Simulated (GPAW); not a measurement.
System: antifluorite-type Mg2Ge, space group Fm-3m (No. 225), 3 atoms in the primitive cell; cubic a = 6.378 Å. Starting point: PBE, GPAW PAW data sets (gpaw-data 1.2.1), no spin polarisation, no spin-orbit coupling, 4×4×4 k mesh, 600 eV cutoff, Fermi-Dirac smearing of 0.001 eV (GPAW 26.7.0). Many-body step: G0W0 with response cutoff 200 eV, frequency model plasmon pole and response bands 416, extrapolated in the response cutoff.

In PBE the smallest gap over these k points is 0.09 eV, with direct gaps of 1.07 eV at Γ and 2.13 eV at X.

**What does G0W0 give?**

Over the k points that were corrected, the smallest gap goes from 0.09 eV in PBE (Γ to X) to 0.44 eV in G0W0 (Γ to X), a change of +0.35 eV. Counted from the valence top, the lowest empty level moves by +0.71 eV at Γ and +0.35 eV at X: a spread of 0.36 eV on a mean of 0.53 eV, so one scissor shift doesn't describe this level. Only two empty levels a point were corrected, so a higher one could drop under them. The quasiparticle weight (renormalisation factor) lies between 0.76 and 0.78 for the top filled and first empty levels.

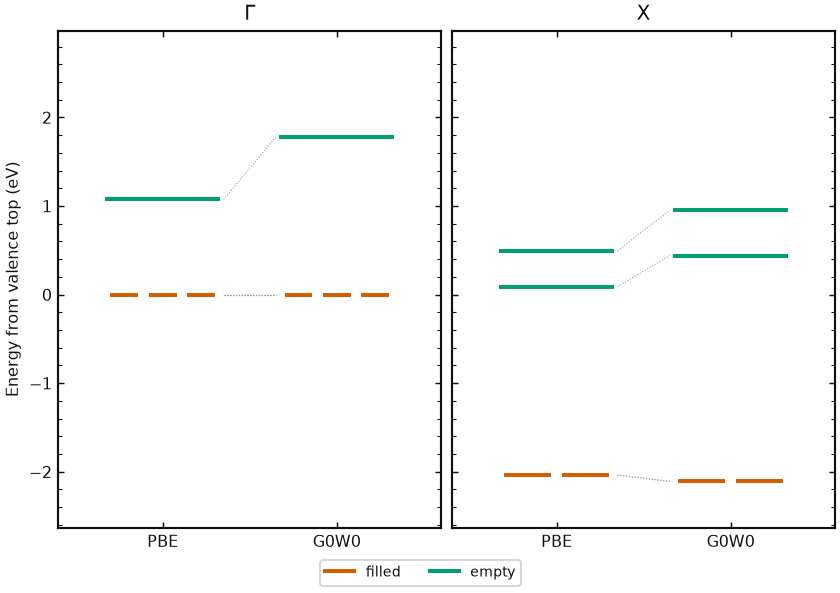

Levels at Γ and X in PBE and in G0W0, each set counted from its own valence top. Degenerate partners of corrected states are drawn at the same energy.

| k point | PBE direct gap (eV) | G0W0 direct gap (eV) |
| --- | --- | --- |
| Γ | 1.07 | 1.78 |
| X | 2.13 | 2.55 |

The k mesh is coarse (spacing up to 0.43 Å⁻¹), so the values aren't converged. The quasiparticle gap is taken among the few k points that were corrected. The long-wavelength limit can be off by a per cent or two. Spin-orbit coupling is left out, which matters for Ge. The mesh is finite, so these values aren't fully converged.

Cost: the GPAW run behind this (3 atoms in its input) took 45 min of wall time on one thread of Arm Neoverse V1. The host was shared with other jobs.
